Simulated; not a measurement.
```xyz
8
Lattice="4.3314 0.0000 0.0000 0.0000 4.3314 0.0000 0.0000 0.0000 4.3314" Properties=species:S:1:pos:R:3 pbc="T T T"
Ti    0.0000    0.0000    0.0000
Ti    2.1657    2.1657    0.0000
Ti    2.1657    0.0000    2.1657
Ti    0.0000    2.1657    2.1657
C     2.1657    0.0000    0.0000
C     0.0000    2.1657    0.0000
C     0.0000    0.0000    2.1657
C     2.1657    2.1657    2.1657
```

Space group Fm-3m; a cell that goes back to a database of computed crystals (as listed there, or changed since), not necessarily the ambient phase; computed pressure about −7 GPa in this cell.

All numbers below come from Kohn-Sham DFT of a periodic cell, HISS, built-in PAW.

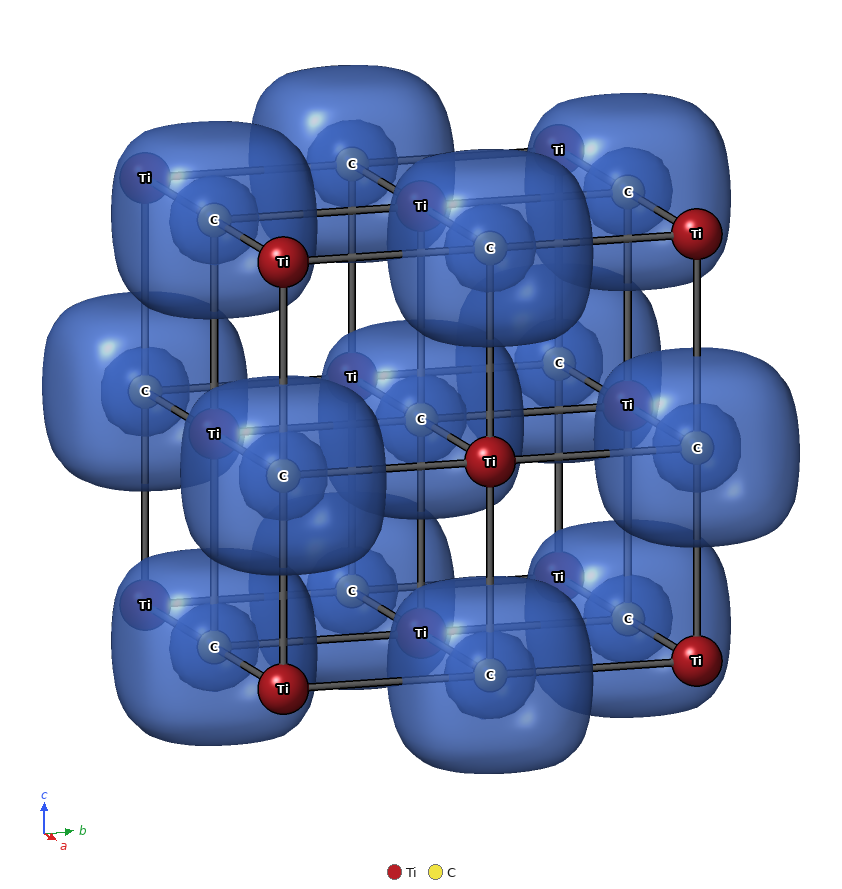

TiC. Isosurface of the ELF at 0.6 (blue), seen slightly off an axis. Only the valence region is drawn (cores and ρ < 0.01 e/Å³ removed). Sticks mark near contacts.

Core electrons are frozen (PAW), and the valence fields are smoothed inside the atomic spheres.

Q: Where are the electrons localised?

A: The ELF exceeds this value in four regions wrapped around C (the valence shell of each), counted in one cell of 8 atoms. Regions shared between cells count once.

Values along some short contacts:
Ti–C (2.17 Å): the ELF peaks at about 0.80 in the valence shell of C, 0.7 Å from its nucleus, and is about 0.30 at the midpoint.

Q: Does the calculation make it a metal, or give it a gap?

A: It is gapless in this calculation (a metal or semimetal).

The HISS band structure behind this (2 atoms in its input) took 83 s on 2 threads of Arm Neoverse V2, with a peak memory of 0.88 GiB. The command was `dft run input.yaml --threads 2 --pin off --max-ram 5632MiB --backend cpu --events-out ev --progress --plain --runs-dir out`. The host was shared with other jobs. The program was a development build.
